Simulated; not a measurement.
# SrNbO$_{3}$: what the fields show

```cif
data_structure
_symmetry_space_group_name_H-M 'P 1'
_symmetry_Int_Tables_number 1
_cell_length_a 4.0697
_cell_length_b 4.0697
_cell_length_c 4.0697
_cell_angle_alpha 90.000
_cell_angle_beta 90.000
_cell_angle_gamma 90.000
_cell_volume 67.40
loop_
_atom_site_label
_atom_site_type_symbol
_atom_site_fract_x
_atom_site_fract_y
_atom_site_fract_z
_atom_site_occupancy
Nb1 Nb 0.00000 0.00000 0.00000 1
Sr1 Sr 0.50000 0.50000 0.50000 1
O1 O 0.50000 0.00000 0.00000 1
O2 O 0.00000 0.00000 0.50000 1
O3 O 0.00000 0.50000 0.00000 1
```

Space group Pm-3m; a structure from a database of computed crystals, not necessarily the ambient phase; computed pressure about −7 GPa in this cell.

Theory: Kohn-Sham DFT of a periodic cell, PBEsol, built-in PAW.

The density is the valence pseudo-density of a PAW calculation; it isn't the true density close to the nuclei.

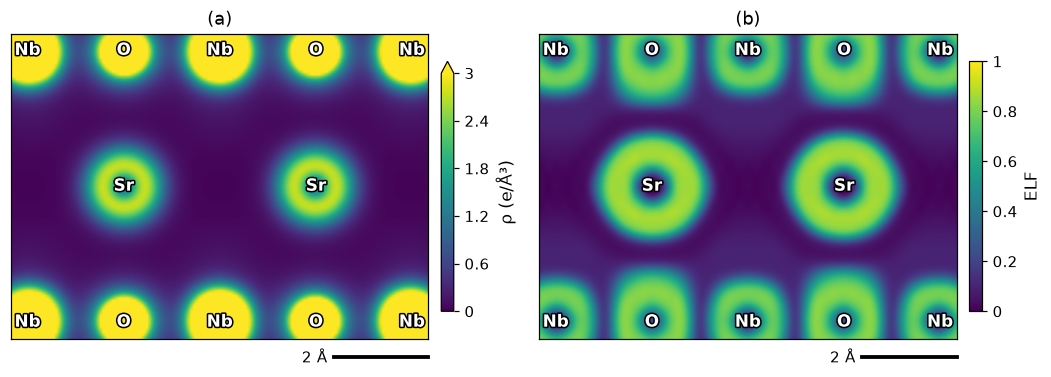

Figure 1. (a) valence charge density (pseudo); (b) electron localisation function on the (110) plane of the conventional cell.

Q: Describe what can be read from this map.

A: Atoms in the plane: Nb, Sr and O. Nb–O (2.03 Å): ρ at the midpoint is about 0.76 e/Å³; the ELF peaks at about 0.85 in the valence shell of O, 0.6 Å from its nucleus, and drops to about 0.20 between the two atoms; no localised pair shows between them. Sr–O (2.88 Å): ρ is about 0.12 e/Å³ halfway; the ELF is about 0.05 at the midpoint; no localised pair shows between them. Between the atoms the lowest density in this plane is 0.03 e/Å³. The features right at Nb and Sr lie inside the PAW spheres, where the map follows smoothed inner orbitals and isn't to be read closely.

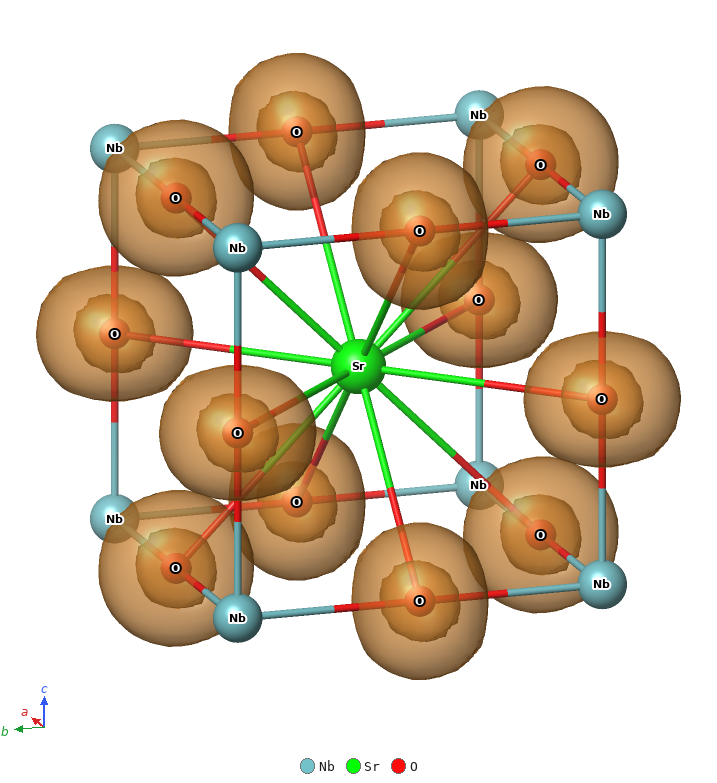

Figure 2. Isosurface of the electron localisation function at 0.75 (orange), seen at an oblique angle. Only the valence region is drawn (cores and ρ < 0.01 e/Å³ removed). Sticks mark near contacts.

Q: Identify the bonds, lone pairs and shells in this picture.

A: At this value the surface marks out three regions wrapped around O (the valence shell of each), counted in one cell of 5 atoms. Regions shared between cells count once.

Q: Does the calculation make it a metal, or give it a gap?

A: It has no gap at the Fermi level in this calculation; for some compounds with open d or f shells that is a failure of the functional, or of the magnetic order tried, and not a property.

Time and hardware: the PBEsol band structure behind this (5 atoms in its input) took 4.5 s on 2 threads of Arm Neoverse V1, with a peak memory of 0.38 GiB. Launch command: `dft run input.yaml --threads 2 --pin off --max-ram 5632MiB --backend cpu --events-out ev --progress --plain --runs-dir out`. The host was shared, and the program was a development build.
